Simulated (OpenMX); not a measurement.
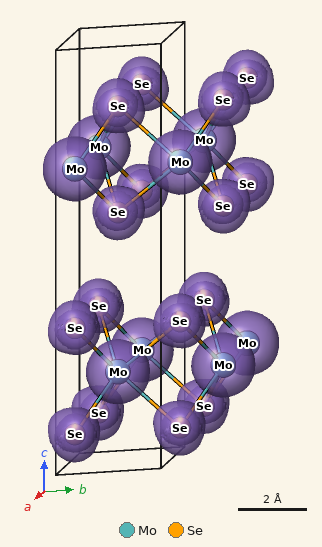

The picture shows: MoSe$_{2}$. Isosurface of the valence pseudo-density at 0.8 e/Å³ (purple), seen slightly off an axis. Sticks mark near contacts.

Space group P6₃/mmc; not relaxed (largest force 1.5 eV/Å); computed pressure about 10 GPa in this cell.

Method: OpenMX 3.8.5, Kohn-Sham DFT of a periodic cell, PBE, OpenMX 2013 PBE set.

Input

```
System.CurrrentDirectory             ./
System.Name                          MoSe2
DATA.PATH                            ./DFT_DATA13
level.of.stdout                      1
level.of.fileout                     1
Species.Number                       2
<Definition.of.Atomic.Species
  Mo  Mo7.0-s3p2d2           Mo_PBE13
  Se  Se7.0-s3p2d2           Se_PBE13
Definition.of.Atomic.Species>

Atoms.Number                         6
Atoms.SpeciesAndCoordinates.Unit     FRAC
<Atoms.SpeciesAndCoordinates
    1  Mo    0.6666666667    0.3333333333    0.7500000000   7.000  7.000
    2  Mo    0.3333333333    0.6666666667    0.2500000000   7.000  7.000
    3  Se    0.6666666667    0.3333333333    0.3750000000   3.000  3.000
    4  Se    0.3333333333    0.6666666667    0.8750000000   3.000  3.000
    5  Se    0.6666666667    0.3333333333    0.1250000000   3.000  3.000
    6  Se    0.3333333333    0.6666666667    0.6250000000   3.000  3.000
Atoms.SpeciesAndCoordinates>

Atoms.UnitVectors.Unit               Ang
<Atoms.UnitVectors
     3.2880000000    0.0000000000    0.0000000000
    -1.6440000000    2.8474915276    0.0000000000
     0.0000000000    0.0000000000   12.9000000000
Atoms.UnitVectors>

scf.XcType                           GGA-PBE
scf.SpinPolarization                 off
scf.ElectronicTemperature            580.226
scf.energycutoff                     400.0
scf.maxIter                          100
scf.EigenvalueSolver                 band
scf.Kgrid                            9 9 3
scf.Mixing.Type                      rmm-diisk
scf.Init.Mixing.Weight               0.05
scf.Min.Mixing.Weight                0.001
scf.Max.Mixing.Weight                0.3
scf.Mixing.History                   25
scf.Mixing.StartPulay                8
scf.criterion                        1.0e-8
scf.stress.tensor                    on
MD.Type                              nomd
```

Command:

```sh
openmx MoSe2.dat -nt 1 > MoSe2.std
```

Below, planes, directions and counts refer to the conventional cell (a = 3.29 Å, b = 3.29 Å, c = 12.90 Å, α = 90.00°, β = 90.00°, γ = 120.00°).

**How is the density connected at this value?**

At this value the density breaks into separate islands; it holds about 45 % of the electrons treated as valence. It bridges none of the near contacts. It is pinched off along the sampled Mo–Se (2.49 Å) contacts. On the grid the lowest density along these lines, outside the cores, is 0.52 e/Å³ (Mo–Se, 2.49 Å).

**Metal or insulator at this level of theory?**

It is gapped, with a Kohn–Sham gap of 0.92 eV on the k-point mesh (the band edges may lie off the mesh, which would make the gap smaller).

The PBE single point behind this (6 atoms in its input) took 4.5 min of wall time on one thread of Arm Neoverse V1. The host was shared with other jobs.
